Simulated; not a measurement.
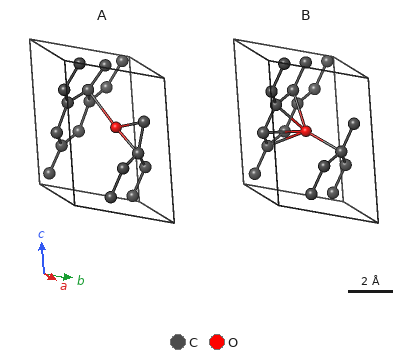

Two geometries of a defect cell of composition C18O (coarse preliminary run), drawn at one scale. One is the start of a relaxation, the other its converged end. The picture is a ball-and-stick view of the cell of the calculation (origin shifted), seen slightly off an axis.

Level of theory: DFT PBE+D3(BJ), scalar-relativistic, plane waves, PAW. (plane-wave cutoff 420 eV; k-point mesh 1 × 1 × 1; occupations gaussian; smearing width 0.01 eV; no spin polarisation; atoms relaxed in a fixed cell; force threshold 0.025 eV/Å; at most 45 steps)

> Which geometry has the lower energy?

Structure A is the relaxed one. Case: O interstitial, charge +0, atoms relaxed at the host's cell. Over 13 accepted moves (15 points after the start) the energy falls by 3.036 eV per cell of the calculation. Largest force component: 3.9 eV/Å at the start, 0.02 eV/Å at the end. The line search rejected the trial steps at points 9, 11 of the run, counted from 0. The largest move is that of the O atom, 0.66 Å roughly along [1 2 1]. By element the largest moves are O 0.66 Å, C 0.31 Å. The cell stays as it was. Some distances before and after: C–O 2.330 → 1.415 Å, C–O 1.969 → 2.714 Å, C–O 2.125 → 2.833 Å, C–O 1.903 → 2.513 Å. New near contacts form: C–O (2.33 → 1.41 Å). Bond angles that change, for instance: C–C–C 120.0° → 123.4°, C–C–C 120.0° → 117.1°, C–C–C 120.0° → 117.7°. The run took 6.5 s on 4 threads of Arm Neoverse V2, on a shared host, peak memory 0.31 GiB.

Limits of the set-up: the periodic images lie only 5.1 Å apart, so the values are limited by the cell's size.
